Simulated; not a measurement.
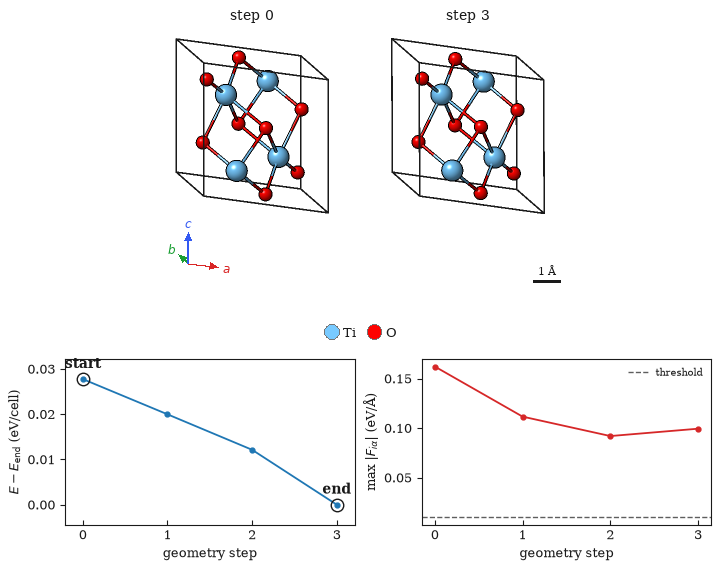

First and last geometry of a relaxation of a crystal of TiO2 (set up in P2_1/c), with the history of the run. Style: ball-and-stick. Shown: the cell of the calculation, slightly off an axis.

Case: volume × 1.03, shape and atoms relaxed.

Method: DFT r2SCAN, scalar-relativistic, plane waves, PAW. (plane-wave cutoff 500 eV; k-point mesh 6 × 6 × 6; occupations gaussian; smearing width 0.02 eV; no spin polarisation; cell relaxed at fixed volume; force threshold 0.01 eV/Å; at most 30 steps)

Q: Read the history and describe the run.

A: The run was cut off at its time limit before it had confirmed the relaxation, so the last structure need not be the relaxed one. The largest moves relative to the cell, 0.067 Å, are those of O atoms. By element the largest moves are O 0.067 Å, Ti 0.023 Å. The drawn cell changes at constant volume: a 4.852 → 4.857 Å (+0.1 %), b 4.914 → 4.905 Å (−0.2 %), c 5.091 → 5.103 Å (+0.2 %), β 99.9° → 100.3°. Among the contacts that change: O–Ti 2.242 → 2.323 Å, O–Ti 2.010 → 1.970 Å, O–Ti 2.011 → 1.992 Å, Ti–Ti 3.189 → 3.171 Å. Among the angles between lasting bonds that change: Ti–O–Ti 108.0° → 110.7°, Ti–O–Ti 134.9° → 132.7°, Ti–O–Ti 95.8° → 93.7°. The space group stays P2_1/c (No. 14). Over 3 geometry steps the energy falls by 27.8 meV per cell of the calculation. The largest force component goes from 0.16 to 0.099 eV/Å. Pressure: −7.41 GPa at the start and −4.59 GPa at the end. The run took 5.4 min on 2 threads of AMD EPYC (Zen 3), with other jobs on the host, peak memory 0.98 GiB.
